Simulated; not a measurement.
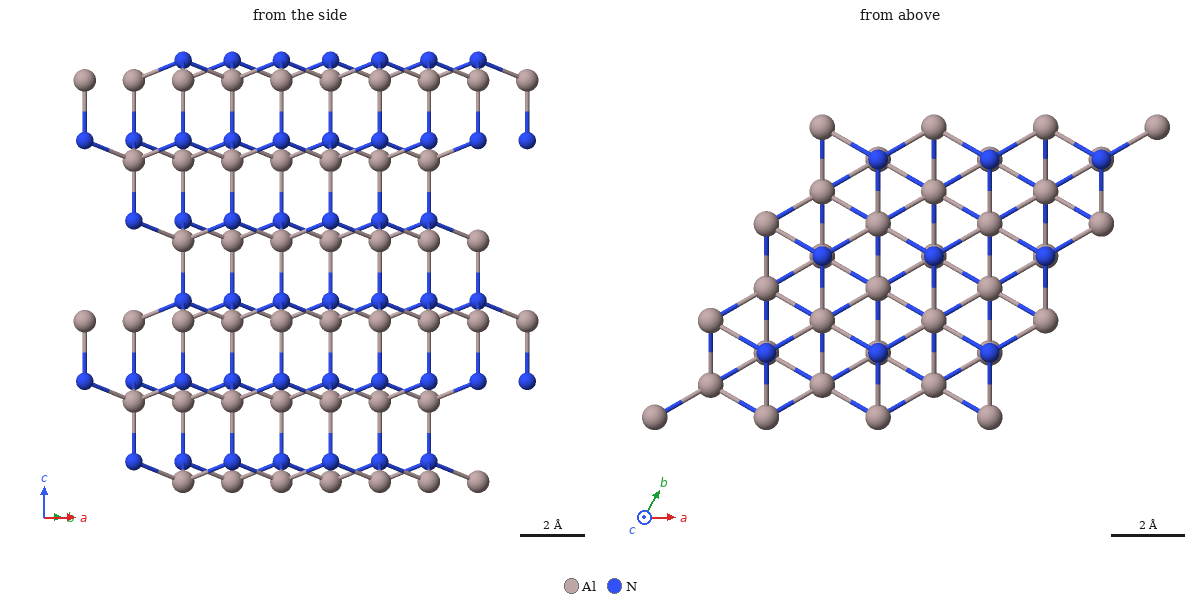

A ball-and-stick picture of a periodic slab, seen from the side and from above. The surface normal points up in side views; the vacuum is left out. 3×3 cells are drawn in the plane, with atoms at the edges repeated.

The cell holds 6 Al, 6 N.

With which atoms do the two faces end?

Answer. The top face ends in N, the bottom face in Al. The faces differ, so the slab can carry a dipole.

What height do the atoms span?

Answer. About 13 Å from the lowest to the highest atom.

Name the atomic layers in order from the top face down.

Answer. Twelve planes: N / Al / N / Al / N / Al / N / Al / N / Al / N / Al.

Starting structure: a structure listed in the Materials Project. The crystal was then opened or pressed together across a cut. It was the input of a calculation with the program.

At this level of theory the run's own cell isn't at rest (forces up to 2.4 eV/Å), so its distances can differ from those at equilibrium, the more so the softer the solid.

Time and hardware: the r2SCAN single point behind this (12 atoms in its input) took 11 s of wall time on 2 threads of AMD EPYC 9R45 (Zen 5), with a peak memory of 0.81 GiB. The host was shared, and the program was a development build.
